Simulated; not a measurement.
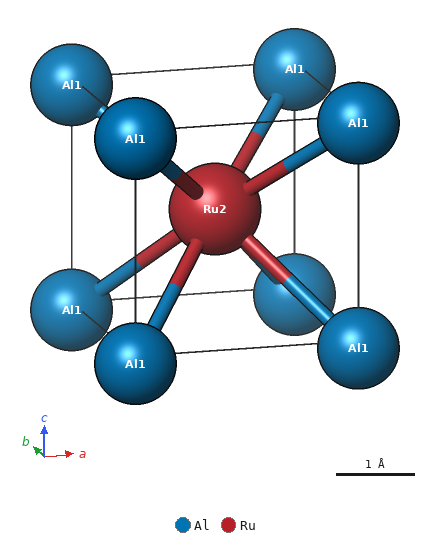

Fig. 1: The structure as given in the input (ball-and-stick view of the cell of the calculation, set on other vectors, seen slightly off an axis; atoms are numbered from 1 in the order of the input). Near neighbours in the crystal (not all of them lie inside the picture): Al has 8 Ru at 2.53 to 2.65 Å; Ru has 8 Al at 2.53 to 2.65 Å.

# Mending a single-point calculation on AlRu

System: AlRu (P4mm, 2 atoms in the cell).
Method of run A: DFT, LDA, plane waves, PAW, no spin polarisation.

The structure derives from an entry of the Crystallography Open Database. The run did not end well. Text and figures count atoms from 1; the logs count them from 0 in places.

## The input, run A
```yaml
crystal:
  lattice:
    - [2.9916, 0.0, 0.0]
    - [0.0, 2.9916, 0.0]
    - [0.0, 0.0, 2.9916]
  atoms:
    - { symbol: Al, position: [0.0, -0.0334269287, 0.0] }
    - { symbol: Ru, position: [0.5, 0.5, 0.5] }
basis:
  ecutwfc: 420
kpoints:
  mp_grid: { grid: [16, 16, 16] }
hamiltonian:
  xc: lda
scf:
  occupations: { method: gaussian, width: 0.15 }
  max_iter: 5
output:
  forces: true
  eigenvalues: true
  stress: true
```

Launched with:
```bash
dft run input.yaml --threads 1 --pin off --max-ram 2560MiB --backend cpu --events-out ev --progress --plain --runs-dir out
```

Hardware: 1 thread of Intel Xeon @ 2.50GHz (Skylake/Cascade Lake), 189 GiB of memory available, shared host.

## Output, shortened to warnings, some set-up lines, iterations and results (run A)
```
Error: did not converge after 5 iterations: dr2 = 2.34e-7 (threshold 1.00e-7), under the density mixer `msr1`, which `scf.mixing.algorithm: auto` chose by the deck's other keys (type `scf.mixing.algorithm: msr1` to keep it); raise `scf.max_iter`, which need not help a stalled SCF, or adjust the mixing (`scf.mixing`) or, under a smearing, its width (`scf.occupations.width`, in either direction: …
Basis set: ecut = 420 eV, 485 PW (Γ)
Symmetry: 8 space group operations
k-points: 405 of 4096 (time reversal used)
Initial density: superposition of atomic densities (neutral atoms: chi_scale 0, normalization atom), corrected by the library's trained network
[...]
SCF iter   1: F=—  HF=-6272.411681 eV  |F-HF|=—  |Δ(HF+E_count)|=         —  Δρ=8.09e-3  dr2=1.78e-2  ethr=1.77e-3  ⟨swp⟩=5.0  Hψ=29756  notcnv=0
SCF iter   2: F=—  HF=-6272.409547 eV  |F-HF|=—  |Δ(HF+E_count)|=   2.13e-3  Δρ=4.73e-3  dr2=7.09e-3  ethr=9.38e-5  ⟨swp⟩=1.4  Hψ=9067  notcnv=0
SCF iter   3: F=—  HF=-6272.408007 eV  |F-HF|=—  |Δ(HF+E_count)|=   1.54e-3  Δρ=5.15e-4  dr2=6.58e-5  ethr=3.73e-5  ⟨swp⟩=3.4  Hψ=31928  notcnv=0
SCF iter   4: F=—  HF=-6272.408001 eV  |F-HF|=—  |Δ(HF+E_count)|=   6.79e-6  Δρ=1.49e-4  dr2=3.96e-6  ethr=3.46e-7  ⟨swp⟩=2.1  Hψ=23507  notcnv=0
SCF iter   5: F=—  HF=-6272.408000 eV  |F-HF|=—  |Δ(HF+E_count)|=   2.41e-7  Δρ=2.96e-5  dr2=2.34e-7  ethr=2.08e-8  ⟨swp⟩=1.1  Hψ=16820  notcnv=0
Error: did not converge after 5 iterations: dr2 = 2.34e-7 (threshold 1.00e-7), under the density mixer `msr1`, which `scf.mixing.algorithm: auto` chose by the deck's other keys (type `scf.mixing.algorithm: msr1` to keep it); raise `scf.max_iter`, which need not help a stalled SCF, or adjust the …
```

### What should be changed in this input?

A setting was made wrong on purpose: too few SCF iterations. The cap is below what the field needs. The run did not converge: “did not converge after 5 iterations: dr2 = 2.34e-7 (threshold 1.00e-7), under the density mixer `msr1`, which `scf.mixing.algorithm: auto` chose by the deck's other keys (type `scf.mixing.algorithm: msr1` to keep it) …” Its last values aren't those of a finished run. Likely cause: The residual was still falling when the limit of 5 iterations cut the run off.

A run of the same system that converges differs from this input as follows (lines with − go, lines with + come):
```diff
-  max_iter: 5
```

## Output, shortened to warnings, some set-up lines, iterations and results (run B)
```
Basis set: ecut = 420 eV, 485 PW (Γ)
Symmetry: 8 space group operations
k-points: 405 of 4096 (time reversal used)
Initial density: superposition of atomic densities (neutral atoms: chi_scale 0, normalization atom), corrected by the library's trained network
[...]
SCF iter   1: F=—  HF=-6272.411681 eV  |F-HF|=—  |Δ(HF+E_count)|=         —  Δρ=8.09e-3  dr2=1.78e-2  ethr=1.77e-3  ⟨swp⟩=5.0  Hψ=29756  notcnv=0
SCF iter   2: F=—  HF=-6272.409547 eV  |F-HF|=—  |Δ(HF+E_count)|=   2.13e-3  Δρ=4.73e-3  dr2=7.09e-3  ethr=9.38e-5  ⟨swp⟩=1.4  Hψ=9067  notcnv=0
SCF iter   3: F=—  HF=-6272.408009 eV  |F-HF|=—  |Δ(HF+E_count)|=   1.54e-3  Δρ=5.16e-4  dr2=6.57e-5  ethr=3.73e-5  ⟨swp⟩=2.1  Hψ=8115  notcnv=0
SCF iter   4: F=—  HF=-6272.408001 eV  |F-HF|=—  |Δ(HF+E_count)|=   8.49e-6  Δρ=1.46e-4  dr2=3.82e-6  ethr=3.46e-7  ⟨swp⟩=2.2  Hψ=8254  notcnv=0
SCF iter   5: F=—  HF=-6272.408000 eV  |F-HF|=—  |Δ(HF+E_count)|=   2.60e-7  Δρ=2.96e-5  dr2=2.31e-7  ethr=2.01e-8  ⟨swp⟩=2.5  Hψ=8959  notcnv=0
SCF iter   6: F=-6272.408000 eV  HF=-6272.408000 eV  |F-HF|=4.66e-9  |Δ(HF+E_count)|=   7.79e-8  Δρ=5.60e-6  dr2=6.09e-9  ethr=5.26e-10  ⟨swp⟩=5.3  Hψ=24698  notcnv=0
SCF 1 converged in 6 iterations: F = -6272.408000 eV  dr2 = 6.09e-9
SCF converged after 6 iterations
Free energy (F): -6272.408000 eV
Harris-Foulkes:  -6272.408000 eV  (|F-HF|=4.66e-9)
Internal energy: -6272.388784 eV  (E = F + TS)
E sigma→0 (E₀):  -6272.398392 eV
Entropy (-TS):   -0.019216 eV (-9.608 meV/atom)
Fermi energy:    15.840928 eV
--- Per-component energies (eV) ---
  E_band       = -124.511750
  E_kinetic    = 543.345965
  E_local      = -1804.991184  (includes V_loc(G=0)·N_el)
  E_nonlocal   = 360.742696
  E_hartree    = 638.622992
  E_xc         = -230.656310
  E_vxc        = -270.507416  (∫ρ·V_xc dr)
  E_paw        = -3785.795233  (= ΣΔE_a)
  E_vpaw       = -230.348306  (= ΣTr[D̂ρ^β])
  E_aug_tail   = -0.000227  (compensation charges beyond the density's cutoff)
  E_ewald      = -1994.284886
  E_core_change = 0.627401  (= ΣΔE_core)
  E_smearing   = -0.019216  (= −TS)
  E_closure    = 0.000000  (closes the sum)
  Σ components = -6272.408000   (vs F -6272.408000, Δ=0.00e0)
--- Forces (eV/Å), atoms counted from 1 ---
  atom   1  Al    -0.00000000     0.70633571     0.00000000
  atom   2  Ru    -0.00000000    -0.70643693     0.00000000
  max |Σ_I F_I| component: 1.01e-4 eV/Å
--- Stress (GPa, compression-positive) ---
       -7.100664       0.000000       0.000000
        0.000000      -7.806794       0.000000
        0.000000       0.000000      -7.100664
  P = ⅓ Tr σ = -7.3360 GPa (-73.360 kbar)
```

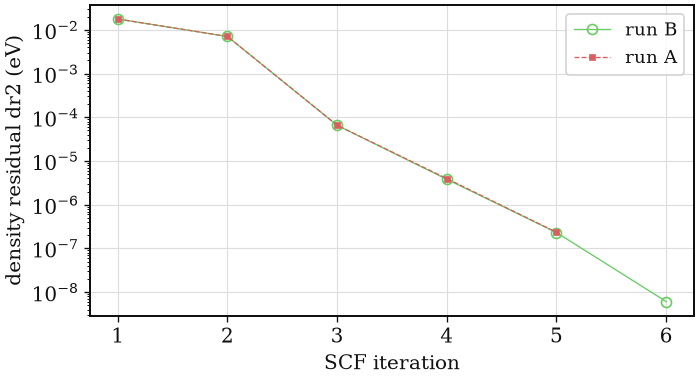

Fig. 2: Convergence of the two runs: density residual dr2 against the SCF iteration. Run B takes 6 iterations in all, and run A stops after 5.

## The two runs side by side

| quantity | run A | run B |
| --- | --- | --- |
| outcome | not converged | converged |
| free energy per atom (eV) | – | −3136.2040 |
| gap on the mesh (eV) | – | 0.00 |
| pressure (GPa) | – | −7.34 |
| volume per atom (Å³) | – | 13.39 |
| largest force (eV/Å) | – | 0.706 |
| SCF iterations | – | 6 |
| irreducible k-points | – | 405 |
| plane waves at Γ | – | 485 |
| wall time (shared host) | 22 s | 19 s |

Notes on run B: The cell is under a tension of 7.3 GPa at this level, so it is not at its volume of zero pressure.
